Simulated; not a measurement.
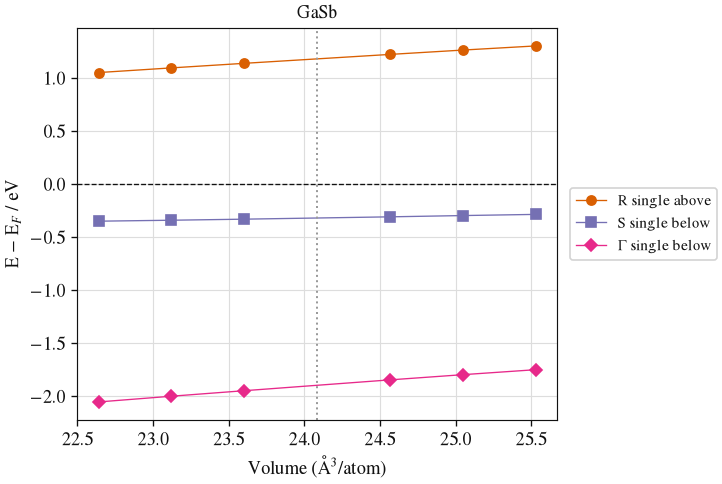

Levels at named k points against volume, from the Fermi level of each run. Each is named by its point, its degeneracy (spin aside) and its side of the Fermi level at the middle volume, where it is the nearest level on that side. One run is left out (dotted line).

System: GaSb, space group Immm, 2 atoms in the primitive cell. The cell is scaled at fixed shape and fractional positions; at the middle volume, a = 4.24 Å, b = 4.24 Å, c = 4.24 Å, α = 136.91°, β = 101.69°, γ = 93.85°. Method: r2SCAN, all-electron LAPW, no spin polarisation, no spin-orbit coupling, 10×10×10 k mesh, Fermi-Dirac smearing of 0.05 eV.

```csv
volume,R single above (eV),S single below (eV),Γ single below (eV)
22.64 Å³/atom,1.05,−0.35,−2.06
23.12 Å³/atom,1.09,−0.34,−2.00
23.60 Å³/atom,1.14,−0.33,−1.95
24.57 Å³/atom,1.22,−0.31,−1.85
25.05 Å³/atom,1.26,−0.30,−1.80
25.53 Å³/atom,1.30,−0.29,−1.75
```

> Estimate the levels at 24.08 Å³/atom.

Fits against the logarithm of the volume give +1.18 eV for R single above, −0.32 eV for S single below and −1.90 eV for Γ single below. The run gives +1.18, −0.32 and −1.90 eV; the largest miss is under 0.01 eV.

> Does any of these levels cross the Fermi level?

No: each stays on its side over the whole range; the nearest approach is 0.29 eV.

Spin-orbit coupling is left out, which matters for Sb. The usual form of GaSb is zincblende. The Fermi level is that of this mesh and smearing. The pressure runs from 2 to −4 GPa along the series.

Cost: 7 timed runs behind this (r2SCAN single point; inputs of 2 atoms) took 24 to 27 s of wall time each (median 26 s), on one thread of Intel Xeon Platinum 8559C (Emerald Rapids). Launch command: `dft run input.yaml --threads 1 --pin off --max-ram 3072MiB --backend cpu --events-out ev --progress --plain --runs-dir out`. The hosts were shared, and the program was a development build.
